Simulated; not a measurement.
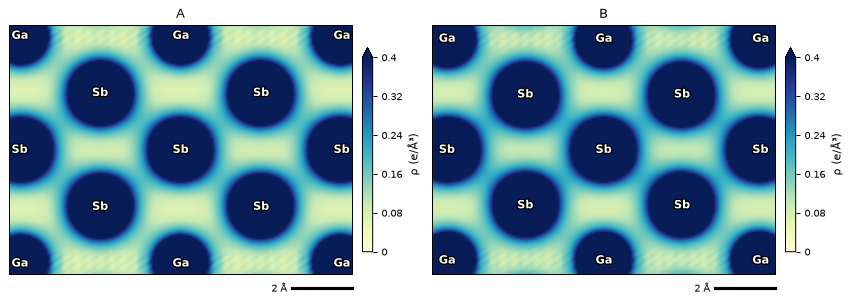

GaSb₃. The valence pseudo-density of two cells that differ in size, on the (101̄) plane of each (indices in the axes of the calculation cell), at one length scale and on one colour scale: A has 27.0 Å³ an atom and B 24.9.

All numbers below come from an electronic-structure code, Kohn-Sham DFT of a periodic cell, LDA, built-in PAW.

Core electrons are frozen (PAW), and the valence fields are smoothed inside the atomic spheres.

What does the compression do to the bonding and the properties?

From the larger cell to the smaller, the shortest Ga–Sb contact goes from 3.27 to 3.19 Å, and the density at its midpoint from 0.14 to 0.16 e/Å³; the pressure goes from −6 to −2.7 GPa.

Of two timed runs behind this (LDA single point; inputs of 4 atoms), the shorter took 2.1 s of wall time and the longer 2.2 s, on 2 threads of Arm Neoverse V2. The hosts were shared with other jobs. The program was a development build.
